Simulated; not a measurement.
Cell and atoms:

```yaml
crystal:
  lattice:
    - [3.26301, 0.00000, 0.00000]
    - [0.00000, 3.26301, 0.00000]
    - [0.00000, 0.00000, 3.26301]
  atoms:
    - { symbol: Zr, position: [0.50000, 0.50000, 0.50000] }
    - { symbol: Cu, position: [0.00000, 0.00000, 0.00000] }
```

What does this file describe?

The stoichiometry is ZrCu. The lattice is primitive cubic and the space group Pm-3m (No. 221). Its structure type: caesium chloride (CsCl, B2) type. The cell holds 2 atoms (1 Zr, 1 Cu), Z = 1. The neighbours of Zr are eight Cu in a cubic arrangement at 2.83 Å. Around each Cu lie eight Zr in a cubic arrangement at 2.83 Å. Not all metal-metal contacts are counted. The bonds build a three-dimensional framework.

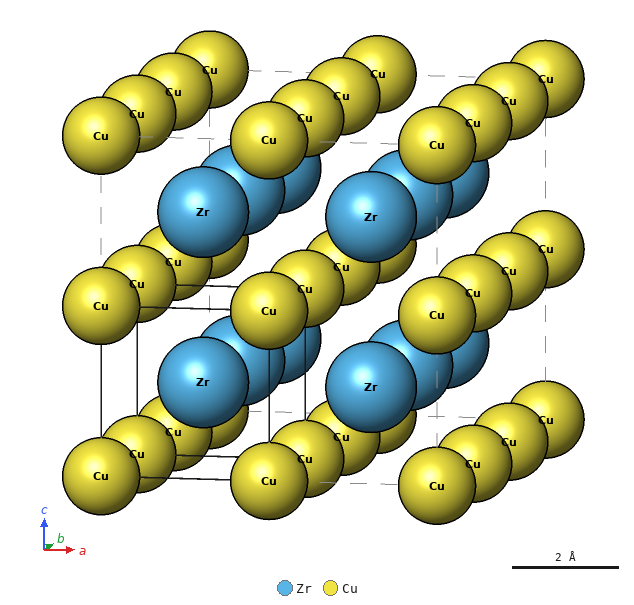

An orthographic spheres-only view of the structure, slightly off an axis. Shown are 2×3×2 repeats of the conventional unit cell, one of them outlined in solid lines. Colours: zirconium blue, copper yellow.

The structure was taken from a structure listed in the Materials Project. The cell was then strained or its atoms displaced on purpose. A calculation with the program used it as input.

The PBE single point behind this (2 atoms in its input) took 3.3 s (wall time) on one thread (processor not recorded). The program was a development build.
